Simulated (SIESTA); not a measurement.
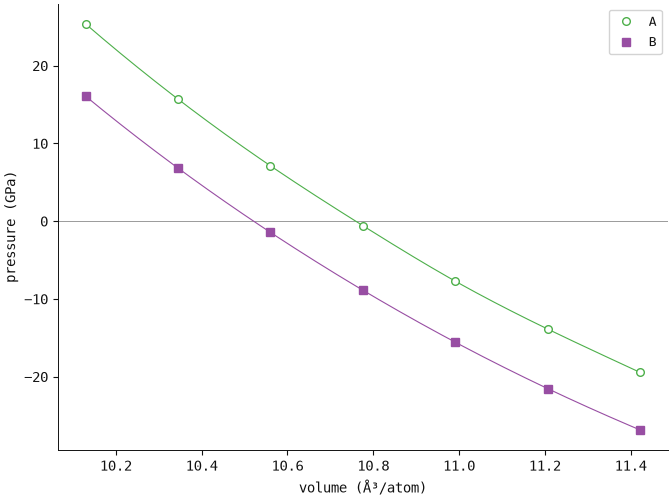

Plotted: pressure against volume, with one curve for each functional, for TaN (space group P-6m2). The labels are replaced by letters. In alphabetical order the cases are: LDA; PBEsol.

Computed with SIESTA 5.4.2: DFT in numerical atomic orbitals with pseudopotentials, no spin polarisation; energies at scaled volumes of the given cell, shape and fractions fixed, counted from the fit's minimum, third-order Birch-Murnaghan fit. All runs: no spin polarisation.

```json
{"setting": "k mesh", "value": "10×10×9"}
{"setting": "occupations", "value": "Fermi–Dirac"}
{"setting": "smearing width", "value": "0.05 eV"}
{"setting": "potentials", "value": "PseudoDojo 0.4 standard, converted to PSML, two zetas on semicore shells"}
```

Which letter stands for which functional?

A: PBEsol; B: LDA.

Limits of the calculation: mulliken charges of long orbitals; short basis over semicore shells; the atomic fractions, and in a volume scan the shape, are frozen while scaling, which makes layered, chain and framework solids too stiff.

Wall times with 2 atoms in the input: PBEsol single point (7 runs), 48 to 57 s each; LDA single point (7 runs), 49 to 58 s each; PBEsol equation of state, 6 min; LDA equation of state, 6.1 min. They ran on one thread of Arm Neoverse V2. The times give a sense of scale, and aren't a controlled comparison. The hosts were shared, so the times are rough.
